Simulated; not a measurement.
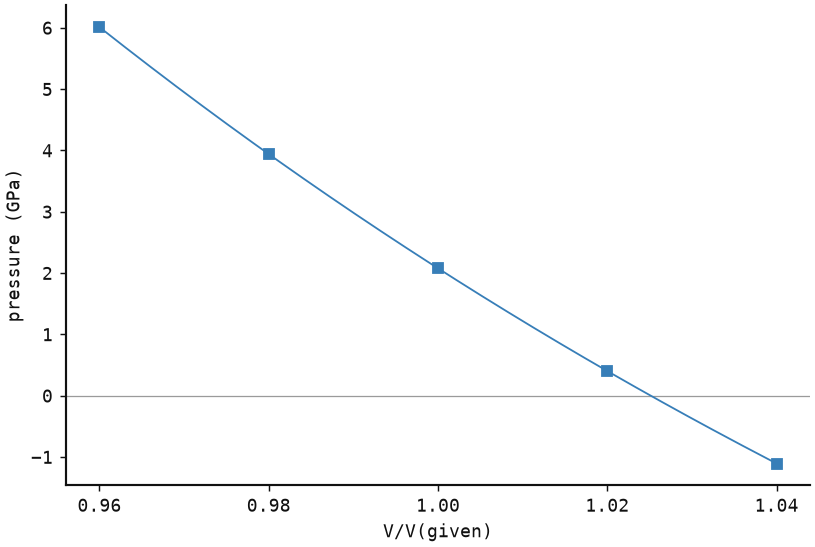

The plot gives the computed pressure against V/V(given) for ThSb, space group Fm-3m (No. 225).

Starting cell:
```
Th Sb
1.0
     0.00000    3.15900    3.15900
     3.15900    0.00000    3.15900
     3.15900    3.15900    0.00000
Th Sb
1 1
Direct
  0.00000 0.00000 0.00000
  0.50000 0.50000 0.50000
```

How it was computed, with an electronic-structure code: periodic Kohn-Sham DFT of a crystal at fixed atoms, scaled to the stated factor times the given cell; pressure positive in compression. Level: PBE, no spin-orbit coupling.

| setting | value |
| --- | --- |
| method | frozen-core PAW |
| relativity | scalar |
| k mesh | 10×10×10 |
| occupations | Fermi–Dirac |
| smearing width | 0.05 eV |
| wave cutoff | 420 eV |
| PAW set | soft_2 |

V(given) is 31.52 Å³/atom.

### How does the pressure vary with V/V(given)?

It falls from 6.010 GPa at V/V(given) 0.96 to −1.107 GPa at 1.04, and changes sign near 1.03.

### What does the calculation give for the volume at zero pressure from a fit of the pressures?

32.3 Å³/atom.

### What does the calculation give for the bulk modulus from that fit?

79.1 GPa.

Note: no spin-orbit coupling on heavy atoms.

Time and hardware: 5 timed runs behind this (inputs of 2 atoms) needed 4.1 to 13 s of wall time each (median 4.6 s), on one thread of Intel Xeon Platinum 8559C (Emerald Rapids). Launch command: `dft run input.yaml --threads 1 --pin off --max-ram 2048MiB --backend cpu --events-out ev --progress --plain --runs-dir out`. The hosts were shared, and the program was a development build.
